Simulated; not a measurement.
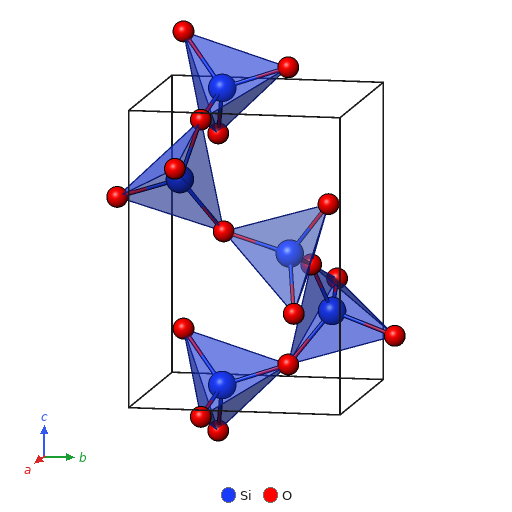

System: SiO₂, space group P4_12_12 (No. 92). The picture shows the conventional cell.

The given structure:
```xyz
12
Lattice="4.9820 0.0000 0.0000 0.0000 4.9820 0.0000 0.0000 0.0000 6.9630" Properties=species:S:1:pos:R:3 pbc="T T T"
Si    1.4895    1.4895    0.0000
Si    1.0015    3.9805    1.7408
Si    3.4925    3.4925    3.4815
Si    3.9805    1.0015    5.2222
O     1.1951    0.5155    1.2403
O     1.9755    3.6861    2.9811
O     3.7869    4.4665    4.7218
O     3.0065    1.2959    6.4626
O     3.6861    1.9755    3.9819
O     4.4665    3.7869    2.2412
O     1.2959    3.0065    0.5004
O     0.5155    1.1951    5.7227
```

Computed with an electronic-structure code: volume and cell lengths of one structure relaxed by several density functionals; plane waves with PAW datasets, Γ-centred k mesh. All runs: no spin polarisation.

```tsv
setting	value
occupations	Gaussian
smearing width	0.02 eV
```

The space group named is that of the starting cell.

Predict the volume by functional. The cases: PBE+D3(BJ); PBE; PBEsol.

PBE+D3(BJ) gives 13.88 Å³/atom, PBEsol 14.83 Å³/atom and PBE 15.29 Å³/atom. The gap on the k mesh, in eV, is 5.649 for PBE+D3(BJ), 5.512 for PBE and 5.569 for PBEsol.

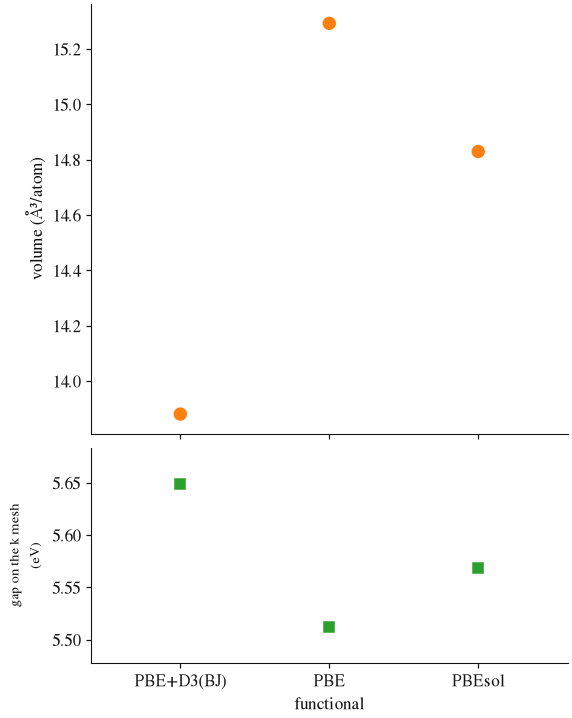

Wall time of the runs with 12 atoms in the input, where recorded: PBEsol cell relaxation, 53 s; PBE+D3(BJ) cell relaxation, 64 s; PBE cell relaxation, 79 s. They ran on 4 threads of Intel Xeon at 2.7 GHz. Each time covers all that its run computed. The hosts were shared, so the times are rough. The program was a development build.
